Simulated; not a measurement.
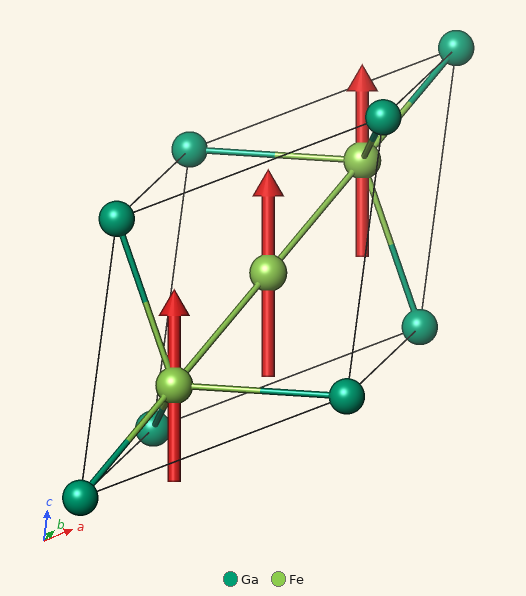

This ball-and-stick model is shown slightly off an axis. Thin lines show the simulation cell, with boundary atoms drawn in all their periodic places. Arrows are the site magnetic moments above 0.25 μB; longer means larger, and red and blue are up and down (without spin-orbit coupling the axis itself is arbitrary).

This is the state reached for GaFe3. Setup: unnamed code, DFT PBE, scalar-relativistic, plane waves, PAW; plane-wave cutoff 420 eV, Brillouin-zone sampling on a 10×10×10 mesh, Gaussian smearing of 0.05 eV, collinear spins.

Name the magnetic order and give the moments.

Ferromagnetic (within this cell). Site moments: 3 Fe +2.0 to +2.4 μB. The net spin moment of the whole cell is 6.2 μB.

The cell started as a structure listed in the Materials Project. Earlier steps of the study may have refined or changed the cell and positions. The program was used for an electronic-structure calculation on it.

Time and hardware: the PBE single point behind this (4 atoms in its input) needed 4.9 s of wall time on 4 threads of Intel Xeon Platinum 8375C (Ice Lake), with a peak memory of 0.58 GiB. The host was shared with other jobs. The program was a development build.
